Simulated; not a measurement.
Consider Al$_{2}$Os.

Space group I4/mmm; the calculation finds a residual pressure of about −4 GPa at this fixed cell. Spin-orbit coupling, left out here, splits and shifts the levels of such heavy elements, by tenths of an eV up to several eV. The cell comes from a database of computed structures, not from a measurement.

```
CELL_PARAMETERS angstrom
3.15533 0.00000 0.00000
0.00000 3.15533 0.00000
0.00000 0.00000 8.30254
ATOMIC_POSITIONS crystal
Al 0.00000 0.00000 0.33867
Al 0.50000 0.50000 0.83867
Al 0.00000 0.00000 0.66133
Al 0.50000 0.50000 0.16133
Os 0.00000 0.00000 0.00000
Os 0.50000 0.50000 0.50000
```

Computed with DFT LDA, scalar-relativistic, plane waves, PAW.

Which states lie at the band edges, or at the Fermi level if it is a metal?

It is gapped, with a Kohn–Sham gap of 0.31 eV on the k-point mesh.
- The top of the valence band: Al 3p (75 %), Al 3s (15 %) and Os 5d (10 %) by Löwdin projection on a minimal orbital set; in space Os about 65 % and Al about 35 %. The two measures disagree here: the projection uses a minimal set of atomic orbitals, while the spatial cells share out diffuse density by volume.
- The bottom of the conduction band: Os 5d (75 %) and Al 3p (20 %) by Löwdin projection on a minimal orbital set; in space Os about 85 % and Al about 15 %.

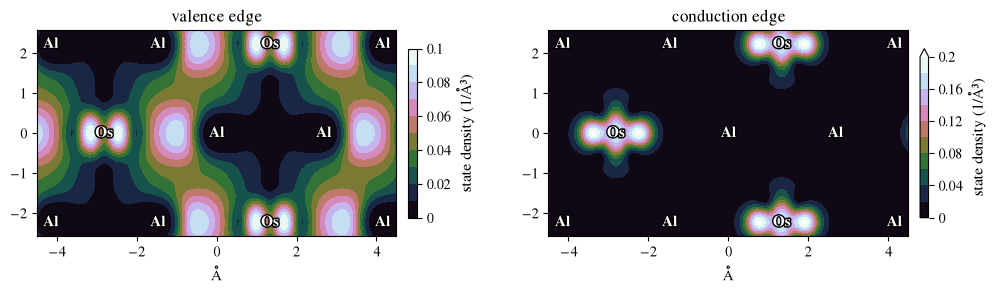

Computed densities of these states (windows −0.6 to 0.0 eV and +0.3 to +0.9 eV about the valence-band maximum) on the (11̄0) plane of the conventional cell.

Core electrons are frozen (PAW), so the fields are smoothed inside the atomic spheres.

Timing: of two timed runs behind this (inputs of 3 atoms), the shorter took 19 s of wall time and the longer 55 s, on one thread of Arm Neoverse V1. Launch command: `dft run input.yaml --threads 1 --pin off --max-ram 2560MiB --backend cpu --events-out ev --progress --plain --runs-dir out`. The hosts were shared with other jobs. The program was a development build.
